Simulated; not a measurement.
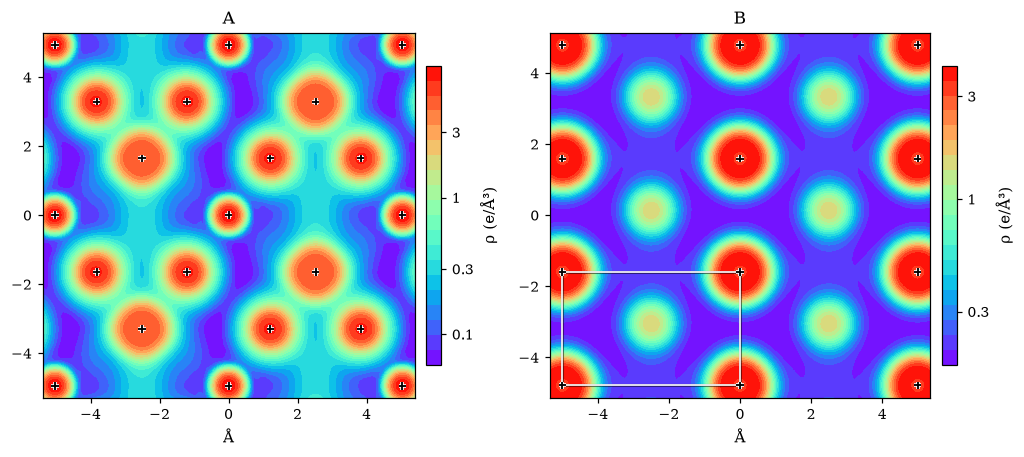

The valence pseudo-density of 2 systems, each on a plane through atoms (crosses mark nuclei in the plane).

Computed with DFT LDA, scalar-relativistic, plane waves, PAW.

System 1: LiNbO2, the (110) plane of the conventional cell. Space group P6₃/mmc; computed pressure about 5 GPa in this cell.

System 2: Zr, the (010) plane of the calculation cell. Space group Cmcm; a structure from a database of computed crystals, not necessarily the ambient phase; changed on purpose from its base cell (band edges of the strained film's bulk).

```cif
data_structure
_symmetry_space_group_name_H-M 'P 1'
_symmetry_Int_Tables_number 1
_cell_length_a 4.9946
_cell_length_b 6.1171
_cell_length_c 3.1885
_cell_angle_alpha 61.339
_cell_angle_beta 90.000
_cell_angle_gamma 90.000
_cell_volume 85.48
loop_
_atom_site_label
_atom_site_type_symbol
_atom_site_fract_x
_atom_site_fract_y
_atom_site_fract_z
_atom_site_occupancy
Zr1 Zr 0.25000 0.17608 0.29568 1
Zr2 Zr 0.25000 0.67608 0.29568 1
Zr3 Zr 0.75000 0.32392 0.70432 1
Zr4 Zr 0.75000 0.82392 0.70432 1
```

Question: Which map belongs to which system?

Answer: Panel A is system 1, LiNbO2: the plane holds Li, Nb and O. Li–O (2.05 Å): ρ is about 0.29 e/Å³ halfway. Panel B is system 2, Zr: the plane holds Zr.

Wall time of the runs: LDA single point (4 atoms), 3.2 s on 8 threads of Intel Xeon Platinum 8259CL (Skylake/Cascade Lake); LDA cell relaxation (8 atoms), 18 s on 2 threads of Intel Xeon 6975P-C (Granite Rapids). Each time covers all that its run computed. The hosts were shared, so the times are rough. The program was a development build.
